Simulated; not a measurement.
# In23NiP24 (cell with a defect): what the fields show

```
Ni In P
1.0
     4.20628    7.28548    6.90505
    -8.41255    0.00000    6.90505
     4.20628   -7.28548    6.90505
Ni In P
1 23 24
Direct
  0.33363 0.50030 0.66697
  0.66713 0.83380 0.00046
  0.49588 0.66305 0.33760
  0.49638 0.17094 0.82921
  0.33353 0.99936 0.16733
  0.66157 0.33628 0.50400
  0.00427 0.66254 0.82971
  0.83399 0.50020 0.16602
  0.17066 0.82824 0.50295
  0.83269 0.00066 0.66687
  0.16962 0.33733 0.99490
  0.99922 0.16589 0.33256
  0.17025 0.50116 0.33938
  0.49751 0.82755 0.66783
  0.33449 0.66418 0.99421
  0.33450 0.17271 0.50359
  0.16641 0.99940 0.83360
  0.50026 0.33308 0.16607
  0.83273 0.66693 0.49975
  0.66088 0.50116 0.83085
  0.00076 0.83220 0.16685
  0.66554 0.00018 0.33409
  0.00604 0.33692 0.66783
  0.83352 0.16743 0.99887
  0.44524 0.61191 0.77857
  0.79213 0.95880 0.12546
  0.62375 0.79083 0.45788
  0.62416 0.29122 0.95708
  0.45733 0.12576 0.29352
  0.79373 0.45837 0.62610
  0.12455 0.79042 0.95750
  0.96019 0.62399 0.29243
  0.29277 0.96040 0.62503
  0.95909 0.12686 0.79066
  0.29170 0.45944 0.12706
  0.12396 0.29062 0.45729
  0.29615 0.61193 0.48106
  0.62195 0.95843 0.79071
  0.45738 0.78862 0.12509
  0.44526 0.31439 0.62949
  0.29105 0.12510 0.95876
  0.62542 0.45772 0.29177
  0.95844 0.79209 0.62438
  0.79176 0.62404 0.95529
  0.12577 0.95530 0.29372
  0.78863 0.12705 0.45910
  0.14773 0.46282 0.77859
  0.96038 0.29244 0.12196
```

Spin-polarised.

The calculation used DFT PBE, scalar-relativistic, plane waves, PAW.

The density is the valence pseudo-density of a PAW calculation; it isn't the true density close to the nuclei.

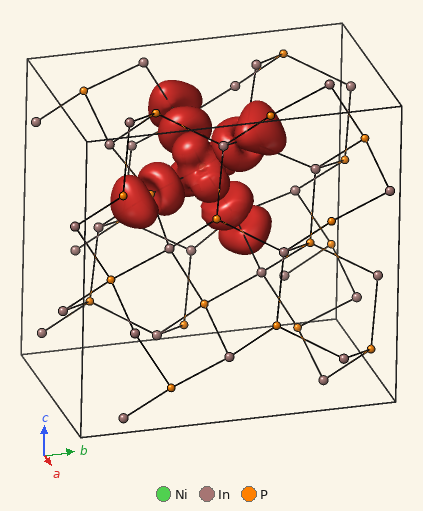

Figure 1. Isosurface of the spin density (up minus down) at +0.015 e/Å³ (red), seen slightly off an axis. Sticks mark near contacts.

Where is the spin, and how is it ordered?

The largest spin moments sit on Ni: +1.1 μB in one cell of 48 atoms, with smaller moments on P (up to +0.11 μB): with much of the spin spread outside that site. The cell of the calculation (48 atoms) carries 3.0 μB of net spin moment.

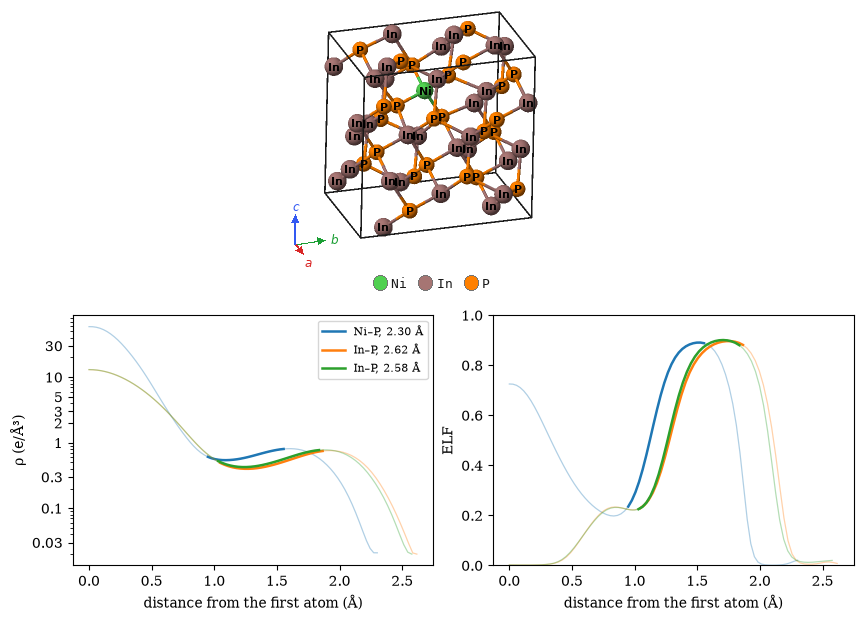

Figure 2. Valence electron density and ELF along straight lines between neighbouring atoms. Thin, pale parts lie inside the atomic spheres. The structure is drawn too.

Compare the contacts.

Ni–P (2.30 Å): the density is about 0.55 e/Å³ at the midpoint; the ELF peaks at about 0.90 in the valence shell of P, 0.8 Å from its nucleus, and is about 0.55 at the midpoint.
In–P (2.62 Å): the density is about 0.4 e/Å³ at the midpoint; the ELF peaks at about 0.90 in the valence shell of P, 0.9 Å from its nucleus, and is about 0.55 at the midpoint.
In–P (2.58 Å): the density is about 0.43 e/Å³ at the midpoint; the ELF peaks at about 0.90 in the valence shell of P, 0.9 Å from its nucleus, and is about 0.55 at the midpoint.

Cost: a run of the PBE relaxation behind this (48 atoms in its input) took 8.5 min of wall time on 4 threads of Arm Neoverse V2, with a peak memory of 3.8 GiB. Launch command: `dft run input.yaml --threads 4 --pin off --max-ram 6144MiB --backend cpu --events-out ev --progress --plain --runs-dir out`. The host was shared, and the program was a development build.
